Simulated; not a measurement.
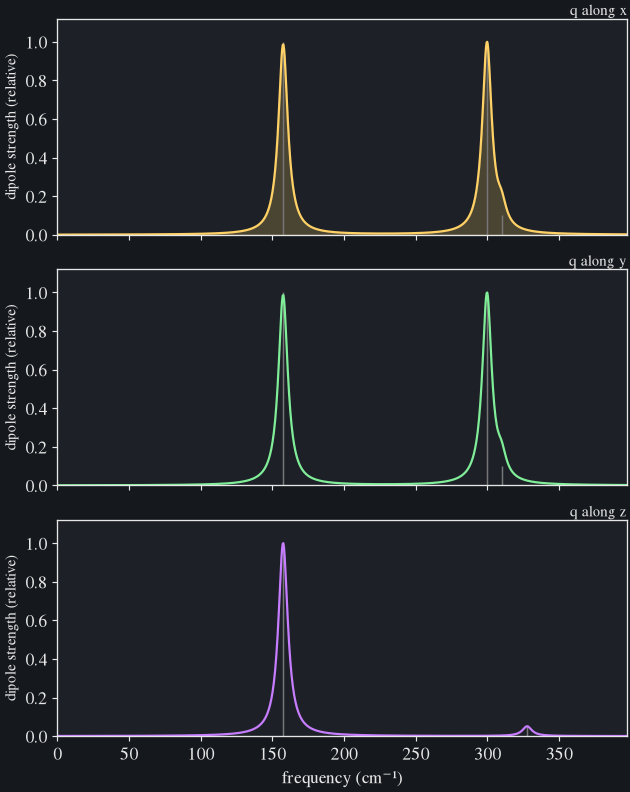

Figure. Polar optical modes, transverse and longitudinal, for each direction of approach to the zone centre for HfS₂, space group P-3m1 (No. 164). Lines are broadened by Lorentzians of 8 cm⁻¹ full width; each panel is scaled to its strongest line.

Along x the polar lines lie at 157.5, 299.7, 309.9 cm⁻¹; along y the polar lines lie at 157.5, 299.7, 309.9 cm⁻¹; along z the polar lines lie at 157.5, 327.7 cm⁻¹ (lines above 2 % of the strongest).

How it was computed, with an electronic-structure code: optical phonons of an insulator on the approach to the zone centre along x, y and z with the field of polar modes, imaginary frequencies are negative; plane waves with PAW datasets. Level: PBEsol, no spin polarisation.

wave cutoff 420 eV; k mesh 12×12×6; occupations fixed; pressure 2 GPa.

Structure:
```xyz
3
Lattice="3.5586 0.0000 0.0000 -1.7793 3.0818 0.0000 0.0000 0.0000 5.6391" Properties=species:S:1:pos:R:3 pbc="T T T"
Hf    0.0000    0.0000    0.0000
S     1.7793    1.0273    4.1813
S     0.0000    2.0545    1.4578
```

Limits of the calculation: a crossing between the sampled k points may be missed.

Timing: the PBEsol phonon run behind this needed 6 min of wall time on one thread of Intel Xeon Platinum 8259CL (Skylake/Cascade Lake), with a peak memory of 1.7 GiB. The command was `dft run input.yaml --threads 1 --pin off --max-ram 3072MiB --backend cpu --events-out ev --progress --plain --runs-dir out`. The host was shared, and the program was a development build.
